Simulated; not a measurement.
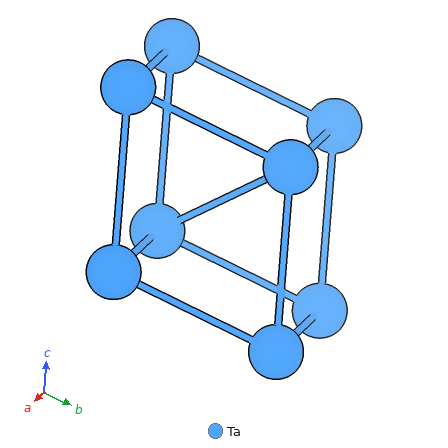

System: Ta, space group Im-3m (No. 229). The picture shows the cell.

Starting cell:
```
CELL_PARAMETERS angstrom
-1.65128 1.65128 1.65128
1.65128 -1.65128 1.65128
1.65128 1.65128 -1.65128
ATOMIC_POSITIONS crystal
Ta 0.00000 0.00000 0.00000
```

Method: biaxial strain in the xy plane and strain along z of a crystal, fractional coordinates fixed, by plane-wave density functional theory with PAW datasets, free energies less that of the undisturbed cell, pressure positive in compression. Level: PBE, no spin polarisation.

```json
{"setting": "wave cutoff", "value": "420 eV"}
{"setting": "k mesh", "value": "20×20×20"}
{"setting": "occupations", "value": "Gaussian"}
{"setting": "smearing width", "value": "0.15 eV"}
{"setting": "k shift", "value": "(0, 0, 0) (mesh steps)"}
{"setting": "start", "value": "as given"}
```

Describe the result: the map of the energy change and pressure over strain zz and strain xx = yy. The grid: strain zz −0.03, −0.015, 0, 0.015, 0.03 ; strain xx = yy −0.03, −0.015, 0, 0.015, 0.03.

At the origin a neighbouring grid point lies 2 meV/atom lower, so the given structure isn't at the minimum of this landscape. The energy change is least, −2 meV/atom, at strain zz of 0.015 and strain xx = yy of 0, and largest, 134 meV/atom, at strain zz of −0.03 and strain xx = yy of −0.03. Near the origin the softest direction lies along strain zz, turned by about 23° so that strain xx = yy takes the opposite sign; the curvature across the valley is 7.1 times that along it. The pressure is least, −12.46 GPa, at strain zz of 0.03 and strain xx = yy of 0.03, and largest, 25.57 GPa, at strain zz of −0.03 and strain xx = yy of −0.03.

Energy change (meV/atom); rows strain xx = yy, columns strain zz:
|  | −0.03 | −0.015 | 0 | 0.015 | 0.03 |
| --- | --- | --- | --- | --- | --- |
| −0.03 | 134 | 98 | 70 | 51 | 39 |
| −0.015 | 67 | 40 | 22 | 12 | 9 |
| 0 | 26 | 9 | 0 | −2 | 3 |
| 0.015 | 9 | 1 | 0 | 7 | 19 |
| 0.03 | 13 | 14 | 21 | 35 | 55 |

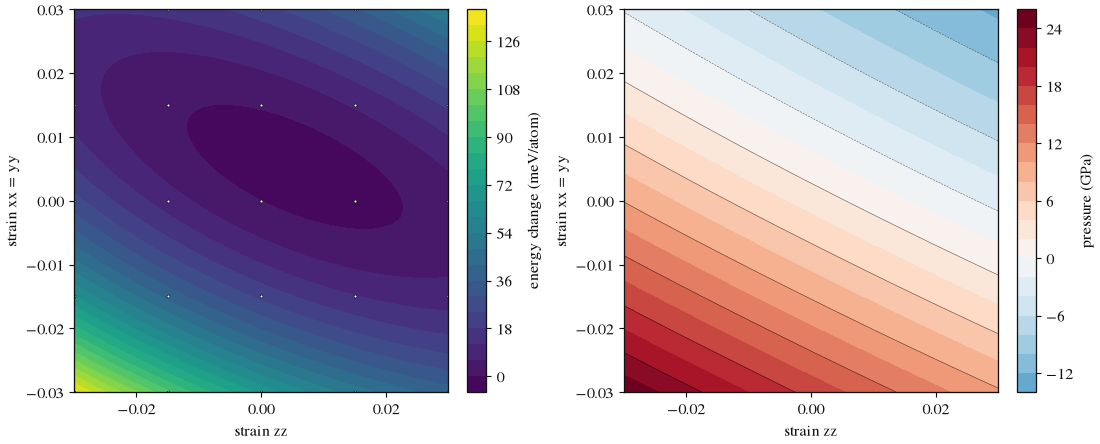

Caveats: reference crystal is not relaxed.

Time and hardware: 25 of the runs behind this (PBE single point) took 1.7 to 11 s of wall time each (median 7 s), on one thread of Intel Xeon Platinum 8259CL (Skylake/Cascade Lake) or Intel Xeon Platinum 8488C (Sapphire Rapids). Launch command: `dft run input.yaml --threads 1 --pin off --max-ram 2560MiB --backend cpu --events-out ev --progress --plain --runs-dir out`. The hosts were shared, so the times are rough. The program was a development build.
